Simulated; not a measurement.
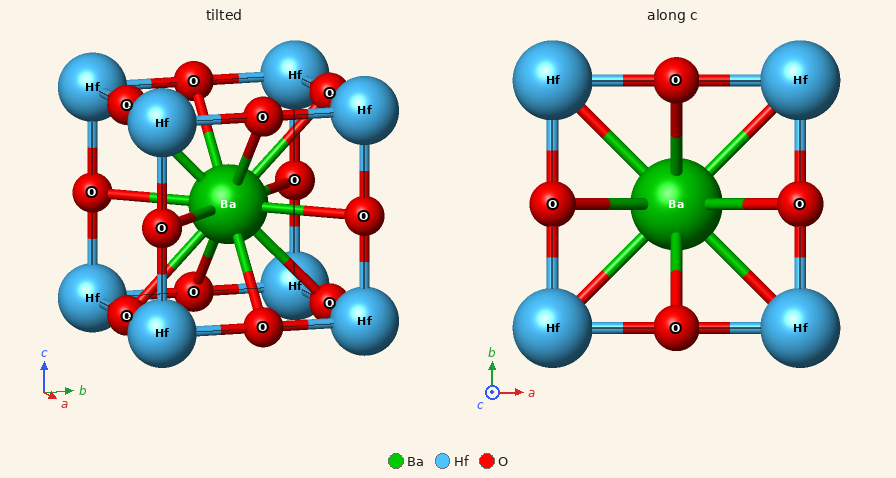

We look at a ball-and-stick model of the crystal slightly off an axis and along the c axis. The conventional unit cell is drawn as a box.

BaHfO₃, cubic perovskite, space group Pm-3m (No. 221), a = 4.177 Å, b = 4.177 Å, c = 4.177 Å, α = 90.00°, β = 90.00°, γ = 90.00°. The structure comes from a structure listed in the Materials Project. Earlier steps of the study may have refined or changed the cell and positions. The program was used for an electronic-structure calculation on it.

This one geometry was computed with an electronic-structure code (DFT, plane waves, PAW) at three levels of theory: r2SCAN, HSE06 and PBE. It was relaxed beforehand with r2SCAN.

Question: Which level gives the highest pressure at this volume, and what does that say about its equilibrium volume?

Answer: Highest: PBE (3.4 GPa), which points to the largest equilibrium volume. Lowest, with the smallest volume: r2SCAN (0.0 GPa) and HSE06 (-0.2 GPa). Levels within 0.5 GPa of each other can't be told apart.

Question: How does the band gap change with the level of theory?

Answer: PBE: a gap of 3.66 eV, indirect; r2SCAN: a gap of 4.19 eV, indirect; HSE06: a gap of 5.18 eV, indirect.

Question: Collect the results in a table.

Answer:
| level | cutoff (eV) | k-mesh of the run's cell | gap (eV) | pressure (GPa) |
| --- | --- | --- | --- | --- |
| r2SCAN | 500 | 6×6×6 | 4.19 | 0.0 |
| HSE06 | 420 | 4×4×4 | 5.18 | -0.2 |
| PBE | 420 | 6×6×6 | 3.66 | 3.4 |

Gaps are taken on the k-mesh, the band path or extra points of each run.

Wall-clock times with 5 atoms in the input: PBE single point, 1.2 s; r2SCAN single point, 3 s; HSE06 single point, 33 s. They ran on 4 threads of Arm Neoverse V2. Launch command: `dft run input.yaml --threads 4 --pin off --max-ram 4608MiB --backend cpu --events-out ev --progress --plain --runs-dir out`. This isn't a like-for-like benchmark. The hosts were shared, and the program was a development build.
